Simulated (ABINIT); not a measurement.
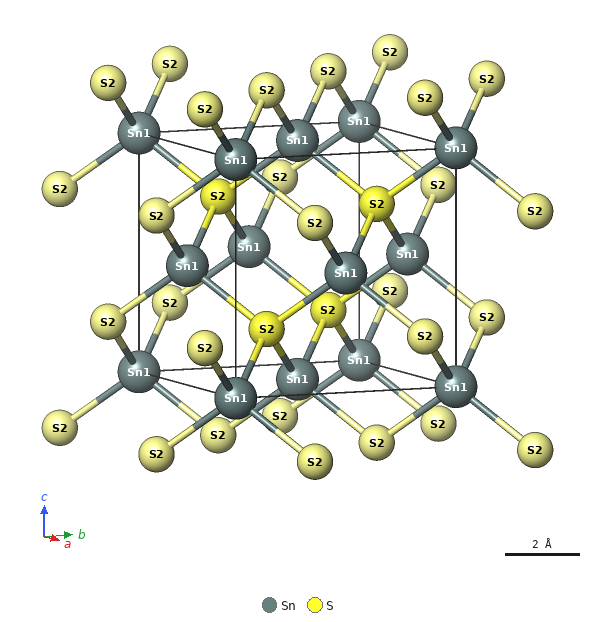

**Figure 1.** The structure (ball-and-stick view of the cell 4 times as large as that of the calculation, set on its symmetry axes, seen slightly off an axis; neighbours outside the cell are drawn fainter; atoms are numbered from 1 in the order of the input). Near neighbours in the crystal (not all of them lie inside the picture): Sn has 4 S at 2.83 Å; S has 4 Sn at 2.83 Å.

**Run report: SnS, oneshot calculation (part 1 of 2)**

System: SnS (F-43m, 2 atoms in the cell).
Method: Kohn-Sham DFT of a periodic cell, LDA, PseudoDojo NC SR LDA v0.4.1 standard, no spin polarisation (ABINIT 10.8.3).

The structure derives from a Materials Project entry.

The input
```
# Datasets
ndtset 3

# Pseudopotentials
pp_dirpath "./"
pseudos "Sn.upf, S.upf"

# Structure
structure "poscar:POSCAR"
natom 2

# Plane-wave basis
ecut 36.0

# k points
kptopt 1
ngkpt 4 4 4
nshiftk 1
shiftk 0.0 0.0 0.0
istwfk *1

# Exchange and correlation
ixc 7

# Bands and occupations
occopt 1

# SCF cycle
nstep 80
diemac 6.0

# Output
iomode 3
prteig 0
prtebands 0

# Dataset 1: ground state
nband1 10
tolvrs1 1.0e-12
prtden1 1
prtwf1 0

# Dataset 2: empty bands at fixed density
iscf2 -2
getden2 1
nband2 22
nbdbuf2 4
tolwfr2 1.0e-12
nstep2 120
prtden2 0

# Dataset 3: self-energy
optdriver3 4
getwfk3 2
nband3 18
ecutsigx3 36.0
ecutwfn3 36.0
symsigma3 1
gwcalctyp3 5
ixc_sigma3 40
getden3 1
fftgw3 01
gw_qprange3 0
```

File POSCAR
```
SnS
1.0
    0.0000000000      3.2651420000      3.2651420000
    3.2651420000      0.0000000000      3.2651420000
    3.2651420000      3.2651420000      0.0000000000
Sn S
1 1
Direct
    0.0000000000      0.0000000000      0.0000000000  Sn
    0.2500000000      0.2500000000      0.2500000000  S
```

Run on 1 thread of Intel Xeon @ 2.90GHz (Ice Lake), 192 GiB of memory available, shared host.

Run as:
```bash
abinit run.abi > log 2>&1
```

What the program printed
```
.Version 10.8.3 of ABINIT
 DATASET    1 : space group F-4 3 m (#216); Bravais cF (face-center cubic)
================================================================================
 Values of the parameters that define the memory need for DATASET  1.
     intxc =       0    ionmov =       0      iscf =       7    lmnmax =       6
     lnmax =       6     mgfft =      48  mpssoang =       3    mqgrid =    3001
     natom =       2  nloc_mem =       1    nspden =       1   nspinor =       1
    nsppol =       1      nsym =      24    n1xccc =    2501    ntypat =       2
    occopt =       1   xclevel =       1
       mpw =        4909          nfft =      110592          nkpt =           8
================================================================================
================================================================================

 DATASET    2 : space group F-4 3 m (#216); Bravais cF (face-center cubic)
================================================================================
 Values of the parameters that define the memory need for DATASET  2.
     intxc =       0    ionmov =       0      iscf =      -2    lmnmax =       6
     lnmax =       6     mgfft =      48  mpssoang =       3    mqgrid =    3001
     natom =       2  nloc_mem =       1    nspden =       1   nspinor =       1
    nsppol =       1      nsym =      24    n1xccc =    2501    ntypat =       2
    occopt =       1   xclevel =       1
       mpw =        4909          nfft =      110592          nkpt =           8
================================================================================
================================================================================

 DATASET    3 : space group F-4 3 m (#216); Bravais cF (face-center cubic)
================================================================================
 Values of the parameters that define the memory need for DATASET  3.
     intxc =       0    ionmov =       0      iscf =       7    lmnmax =       6
     lnmax =       6     mgfft =      48  mpssoang =       3    mqgrid =    3001
     natom =       2  nloc_mem =       1    nspden =       1   nspinor =       1
    nsppol =       1      nsym =      24    n1xccc =    2501    ntypat =       2
    occopt =       1   xclevel =       0
       mpw =        4909          nfft =      110592          nkpt =           8
================================================================================
================================================================================

--------------------------------------------------------------------------------
------------- Echo of variables that govern the present computation ------------
--------------------------------------------------------------------------------
 -outvars: echo values of preprocessed input variables --------
            acell      1.0000000000E+00  1.0000000000E+00  1.0000000000E+00 Bohr
              amu      1.18710000E+02  3.20660000E+01
           diemac      6.00000000E+00
             ecut      3.60000000E+01 Hartree
         ecutsigx1     0.00000000E+00 Hartree
         ecutsigx2     0.00000000E+00 Hartree
         ecutsigx3     3.60000000E+01 Hartree
          ecutwfn1     0.00000000E+00 Hartree
          ecutwfn2     0.00000000E+00 Hartree
          ecutwfn3     3.60000000E+01 Hartree
            fftgw1         21
            fftgw2         21
            fftgw3          1
           getden1          0
           getden2          1
           getden3          1
           getwfk1          0
           getwfk2          0
           getwfk3          2
        gwcalctyp1          0
        gwcalctyp2          0
        gwcalctyp3          5
             iscf1          7
             iscf2         -2
             iscf3          7
              ixc           7
        ixc_sigma1          1
        ixc_sigma2          1
        ixc_sigma3         40
           jdtset        1    2    3
                       outvar_i_n : Printing only first  50 k-points.
         kptrlatt        4    0    0      0    4    0      0    0    4
          kptrlen      3.49040587E+01
            natom           2
            nband1         10
            nband2         22
            nband3         18
          nbandhf          10
           nbdbuf1          0
           nbdbuf2          4
           nbdbuf3          0
           ndtset           3
            ngfft          48      48      48
             nkpt           8
           nkpthf          64
          npwsigx1          0
          npwsigx2          0
          npwsigx3       4909
            nstep1         80
            nstep2        120
            nstep3         80
             nsym          24
           ntypat           2
        optdriver1          0
        optdriver2          0
        optdriver3          4
           prtden1          1
           prtden2          0
           prtden3          1
        prtebands           0
           prteig           0
            prtwf1          0
            prtwf2          1
            prtwf3          1
            rprim      0.0000000000E+00  6.1702241422E+00  6.1702241422E+00
                       6.1702241422E+00  0.0000000000E+00  6.1702241422E+00
                       6.1702241422E+00  6.1702241422E+00  0.0000000000E+00
          spgroup         216
           tolvrs1     1.00000000E-12
           tolvrs2     0.00000000E+00
           tolvrs3     0.00000000E+00
           tolwfr1     0.00000000E+00
           tolwfr2     1.00000000E-12
           tolwfr3     0.00000000E+00
            typat      1  2
          usefock1          0
          usefock2          0
          usefock3          1
           xangst      0.0000000000E+00  0.0000000000E+00  0.0000000000E+00
                       1.6325710000E+00  1.6325710000E+00  1.6325710000E+00
            xcart      0.0000000000E+00  0.0000000000E+00  0.0000000000E+00
                       3.0851120711E+00  3.0851120711E+00  3.0851120711E+00
             xred      0.0000000000E+00  0.0000000000E+00  0.0000000000E+00
                       2.5000000000E-01  2.5000000000E-01  2.5000000000E-01
            znucl       50.00000   16.00000

================================================================================

 chkinp: Checking input parameters for consistency, jdtset=   1.

 chkinp: Checking input parameters for consistency, jdtset=   2.

 chkinp: Checking input parameters for consistency, jdtset=   3.

================================================================================
== DATASET  1 ==================================================================

--- !DatasetInfo
iteration_state: {dtset: 1, }
dimensions: {natom: 2, nkpt: 8, mband: 10, nsppol: 1, nspinor: 1, nspden: 1, mpw: 4909, }
cutoff_energies: {ecut:  36.0, pawecutdg:  -1.0, }
electrons: {nelect:   2.00000000E+01, charge:   0.00000000E+00, occopt:   1.00000000E+00, tsmear:   1.00000000E-02, }
meta: {optdriver: 0, ionmov: 0, optcell: 0, iscf: 7, paral_kgb: 0, }
...

 Exchange-correlation functional for the present dataset will be:
  LDA: Perdew-Wang 92 LSD fit to Ceperley-Alder data - ixc=7
  J.P.Perdew and Y.Wang, PRB 45, 13244 (1992)

 Real(R)+Recip(G) space primitive vectors, cartesian coordinates (Bohr,Bohr^-1):
 R(1)=  0.0000000  6.1702241  6.1702241  G(1)= -0.0810343  0.0810343  0.0810343
 R(2)=  6.1702241  0.0000000  6.1702241  G(2)=  0.0810343 -0.0810343  0.0810343
 R(3)=  6.1702241  6.1702241  0.0000000  G(3)=  0.0810343  0.0810343 -0.0810343
 Unit cell volume ucvol=  4.6982142E+02 bohr^3
 Angles (23,13,12)=  6.00000000E+01  6.00000000E+01  6.00000000E+01 degrees

 getcut: wavevector=  0.0000  0.0000  0.0000  ngfft=  48  48  48
         ecut(hartree)=     36.000   => boxcut(ratio)=   2.03661

--- Pseudopotential description ------------------------------------------------
- pspini: atom type   1  psp file is ./Sn.upf
  50.00000  14.00000  180309                  znucl, zion, pspdat
12 -1012 2 -1 1608                            pspcod,pspxc,lmax,lloc,mmax
     nproj     2     2     2

- pspini: atom type   2  psp file is ./S.upf
  16.00000   6.00000  180309                  znucl, zion, pspdat
12 -1012 2 -1 1132                            pspcod,pspxc,lmax,lloc,mmax
     nproj     2     2     2

   8.22544898E+02                                ecore*ucvol(ha*bohr**3)
--------------------------------------------------------------------------------

================================================================================

--- !BeginCycle
iteration_state: {dtset: 1, }
solver: {iscf: 7, nstep: 80, nline: 4, wfoptalg: 0, }
tolerances: {tolvrs: 1.00E-12, }
...

     iter   Etot(hartree)      deltaE(h)  residm     vres2
 ETOT  1  -87.862612078480    -8.786E+01 5.216E-01 5.936E+02
 ETOT  2  -89.554643957272    -1.692E+00 2.643E-02 5.781E+02
 ETOT  3  -89.630396286865    -7.575E-02 4.088E-03 8.129E+01
 ETOT  4  -89.638026471183    -7.630E-03 2.738E-04 2.589E+01
 ETOT  5  -89.639360292742    -1.334E-03 3.455E-05 1.149E+01
 ETOT  6  -89.640957828841    -1.598E-03 1.013E-05 7.695E-02
 ETOT  7  -89.640971570984    -1.374E-05 2.634E-06 3.352E-04
 ETOT  8  -89.640971679472    -1.085E-07 6.895E-08 5.604E-04
 ETOT  9  -89.640971765859    -8.639E-08 5.404E-08 4.497E-05
 ETOT 10  -89.640971773211    -7.352E-09 2.324E-10 2.710E-08
 ETOT 11  -89.640971773268    -5.684E-11 1.049E-10 7.311E-09
 ETOT 12  -89.640971773275    -7.148E-12 9.222E-13 1.613E-10
 ETOT 13  -89.640971773275    -8.527E-14 5.937E-13 7.555E-13

 At SCF step   13       vres2   =  7.56E-13 < tolvrs=  1.00E-12 =>converged.

 Cartesian components of stress tensor (hartree/bohr^3)
  sigma(1 1)=  1.00027658E-04  sigma(3 2)=  0.00000000E+00
  sigma(2 2)=  1.00027658E-04  sigma(3 1)=  0.00000000E+00
  sigma(3 3)=  1.00027658E-04  sigma(2 1)=  0.00000000E+00

--- !ResultsGS
iteration_state: {dtset: 1, }
comment   : Summary of ground state results
lattice_vectors:
- [  0.0000000,   6.1702241,   6.1702241, ]
- [  6.1702241,   0.0000000,   6.1702241, ]
- [  6.1702241,   6.1702241,   0.0000000, ]
lattice_lengths: [   8.72601,    8.72601,    8.72601, ]
lattice_angles: [ 60.000,  60.000,  60.000, ] # degrees, (23, 13, 12)
lattice_volume:   4.6982142E+02
convergence: {deltae: -8.527E-14, res2:  7.555E-13, residm:  5.937E-13, diffor: null, }
etotal    :  -8.96409718E+01
entropy   :   0.00000000E+00
fermie    :   8.23279449E-02
cartesian_stress_tensor: # hartree/bohr^3
- [  1.00027658E-04,   0.00000000E+00,   0.00000000E+00, ]
- [  0.00000000E+00,   1.00027658E-04,   0.00000000E+00, ]
- [  0.00000000E+00,   0.00000000E+00,   1.00027658E-04, ]
pressure_GPa:  -2.9429E+00
xred      :
- [  0.0000E+00,   0.0000E+00,   0.0000E+00, Sn]
- [  2.5000E-01,   2.5000E-01,   2.5000E-01,  S]
cartesian_forces: # hartree/bohr
- [ -0.00000000E+00,  -0.00000000E+00,  -0.00000000E+00, ]
- [ -0.00000000E+00,  -0.00000000E+00,  -0.00000000E+00, ]
force_length_stats: {min:   0.00000000E+00, max:   0.00000000E+00, mean:   0.00000000E+00, }
...

 Integrated electronic density in atomic spheres:
```

Time and hardware: the ABINIT run behind this (2 atoms in its input) needed 37 s (wall time) on one thread of Intel Xeon Platinum 8375C (Ice Lake). The machine was shared with other jobs, which can slow a run.
